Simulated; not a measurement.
```cif
data_structure
_symmetry_space_group_name_H-M 'P 1'
_symmetry_Int_Tables_number 1
_cell_length_a 3.5590
_cell_length_b 3.5590
_cell_length_c 3.5590
_cell_angle_alpha 90.000
_cell_angle_beta 90.000
_cell_angle_gamma 90.000
_cell_volume 45.08
loop_
_atom_site_label
_atom_site_type_symbol
_atom_site_fract_x
_atom_site_fract_y
_atom_site_fract_z
_atom_site_occupancy
Ti1 Ti 0.00000 0.00000 0.00000 1
Co1 Co 0.00000 0.50000 0.50000 1
Co2 Co 0.50000 0.00000 0.50000 1
Co3 Co 0.50000 0.50000 0.00000 1
```

Space group Pm-3m; computed pressure about 5 GPa in this cell; spin-polarised.

Theory: DFT r2SCAN, scalar-relativistic, plane waves, PAW.

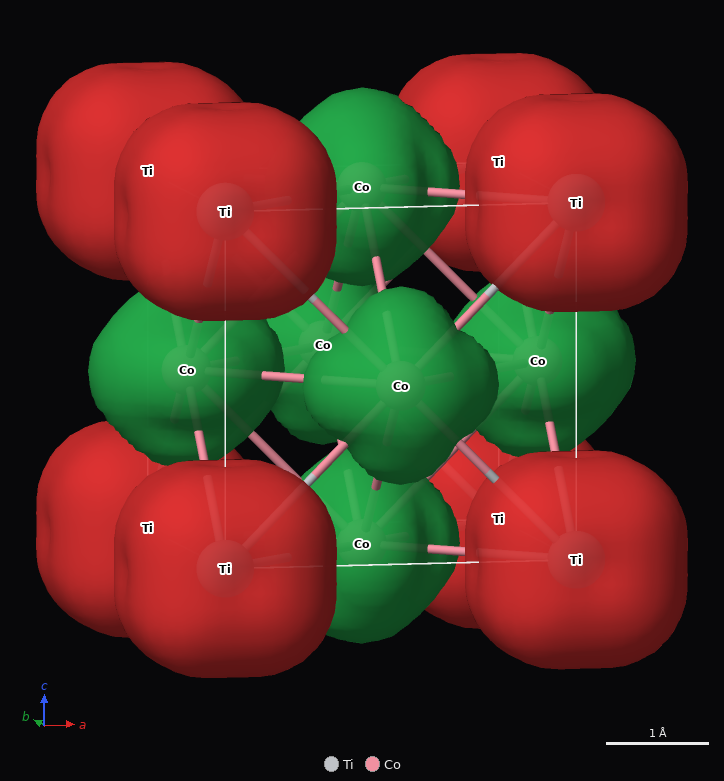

TiCo3. Isosurfaces of the spin density (up minus down) at +0.04 (green) and −0.04 e/Å³ (red), seen slightly off an axis. Sticks mark near contacts.

In a PAW calculation such maps are meaningful between the atoms, not at the nuclei.

Q: Which atoms carry the moments, and with what signs?

A: The largest spin moments sit on Ti: −0.6 μB; Co: +1.3 μB (×3) in one cell of 4 atoms: ferrimagnetic (opposed moments on unlike sites) in this solution. The cell of the calculation (4 atoms) carries 2.8 μB of net spin moment.

The run behind this (4 atoms in its input) took 2.7 min of wall time on one thread of Arm Neoverse V2, with a peak memory of 0.67 GiB. Launch command: `dft run input.yaml --threads 1 --pin off --max-ram 2560MiB --backend cpu --events-out ev --progress --plain --runs-dir out`. The host was shared with other jobs. The program was a development build.
